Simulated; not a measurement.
```xyz
4
Lattice="-3.2907 0.0000 0.0000 0.0000 0.0000 -4.3368 1.6454 -5.5086 0.0000" Properties=species:S:1:pos:R:3 pbc="T T T"
Sc   -1.6454   -3.7157   -2.1684
Sc    0.0000   -1.7930    0.0000
Al   -1.5039   -0.6255   -2.1684
Al    0.0000   -4.7418    0.0000
```

Space group Pm; a structure from a database of computed crystals, not necessarily the ambient phase; changed on purpose from its base cell (atom 3 (Al) moved by (+0.200, +0.000) A along [1 1 0] and z); not relaxed (largest force 1.0 eV/Å).

Computed with DFT PBEsol, scalar-relativistic, plane waves, PAW.

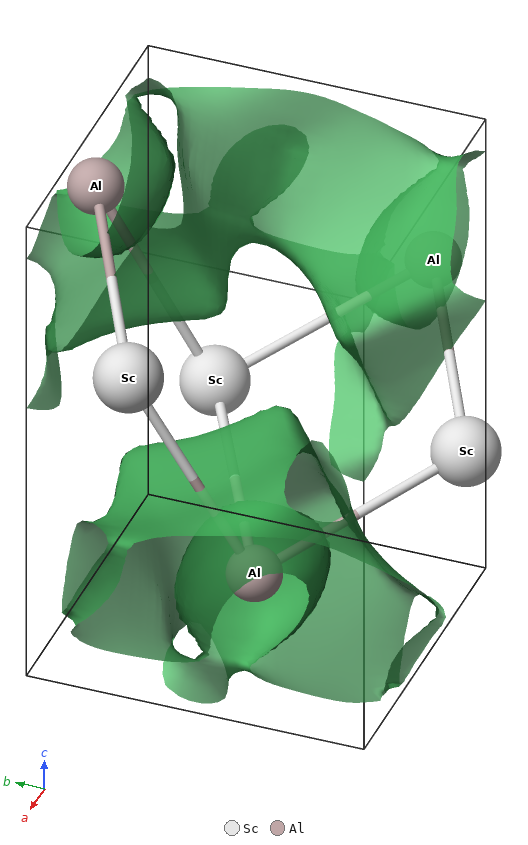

ScAl. Isosurface of the ELF at 0.55 (green), seen at an oblique angle. Only the valence region is drawn (cores and ρ < 0.01 e/Å³ removed). Sticks mark near contacts.

Where are the electrons localised?

Answer. The ELF exceeds this value in sheets that run through the cell in two directions, counted in one cell of 4 atoms. Regions shared between cells count once.

Values along the shortest contacts:
Al–Al (2.58 Å): the ELF peaks at about 0.80 between the atoms. Sc–Al (2.85 Å): the ELF peaks at about 0.55 in the valence shell of Al, 1.0 Å from its nucleus, and is about 0.30 at the midpoint (no localised pair shows between them).

The PBEsol single point behind this (4 atoms in its input) took 33 s of wall time on 2 threads of Intel Xeon 6975P-C (Granite Rapids), with a peak memory of 1.3 GiB. The command was `dft run input.yaml --threads 2 --pin off --max-ram 5120MiB --backend cpu --events-out ev --progress --plain --runs-dir out`. The host was shared with other jobs. The program was a development build.
